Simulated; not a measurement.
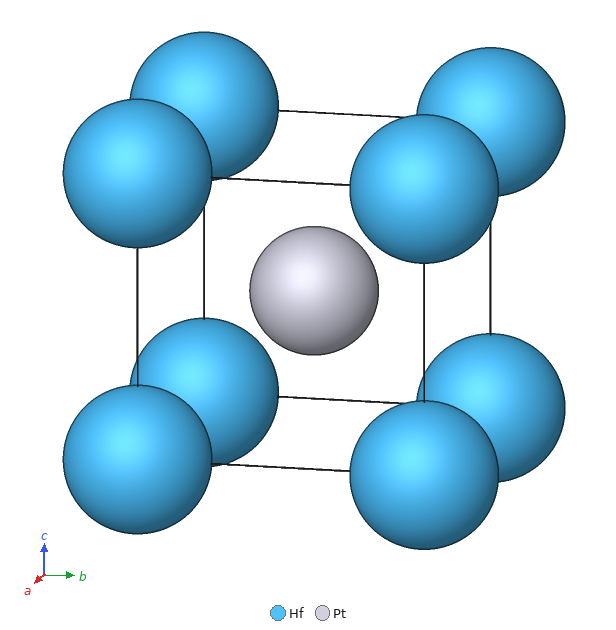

Figure: spheres-only view slightly off an axis. The edges of the conventional unit cell are marked.

Unit-cell dimensions: a = 3.43 Å, b = 3.43 Å, c = 3.43 Å, α = 90.00°, β = 90.00°, γ = 90.00°.

### Count the atoms and give the formula.

HfPt. The cell holds 1 Hf, 1 Pt, counting shared atoms by their share.

### Identify the space group.

Pm-3m (No. 221), with Hf on 1a and Pt on 1b.

### What structure family is shown?

Caesium chloride (CsCl, B2) type.

Origin of the cell: a structure as deposited in the Crystallography Open Database. The cell was then strained or its atoms displaced on purpose. It was run through an electronic-structure code as a DFT input.

At this level of theory the cell isn't at rest (stretched, at -13 GPa), so its distances can differ from those at equilibrium, the more so the softer the solid.

The PBE single point behind this (2 atoms in its input) took 5.8 s on one thread (processor not recorded). The program was a development build.
